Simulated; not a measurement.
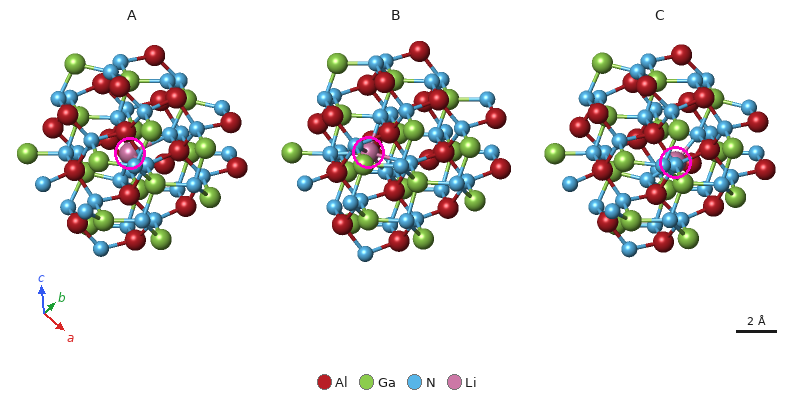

3 geometries from a converged minimum-energy path of a defect cell of composition LiAl4Ga4N8 (17 atoms in the cell), shuffled. A ball-and-stick model of the atoms within 5.8 Å of the middle of the path, seen slightly off an axis. The moving atom is ringed, with any periodic copies. Bonds to atoms that aren't drawn are left out.

Theory: DFT PBE, scalar-relativistic, plane waves, PAW. Set-up: plane-wave cutoff 420 eV; k-point mesh 2 × 2 × 2; Gaussian smearing 0.02 eV; 3 movable images; climbing image.

Which frame is the top of the path?

A. In order along the path, whose images run from 0 to 4: B (image 0, 0.00 eV), A (image 2, +0.99 eV), C (image 3, +0.85 eV). The Li atom travels furthest, 3.16 Å from end to end, along [1 1 0], on a path that bends up to 0.43 Å away from the straight line. At the highest image its nearest neighbour (N) is 1.82 Å away, against 1.91 Å at the start, and the surrounding atoms stand up to 0.45 Å off the mean of their end positions.

Limits of the set-up: the cell has an odd number of electrons but was run without spin polarisation; the k-point mesh may be coarse for a cell with partly filled bands; the periodic images lie only 6.0 Å apart, so the values are limited by the cell's size.

The run took 96 s on 4 threads of Intel(R) Xeon(R) Platinum 8259CL CPU @ 2.50GHz (Skylake/Cascade Lake), on a shared host, peak memory 0.86 GiB.
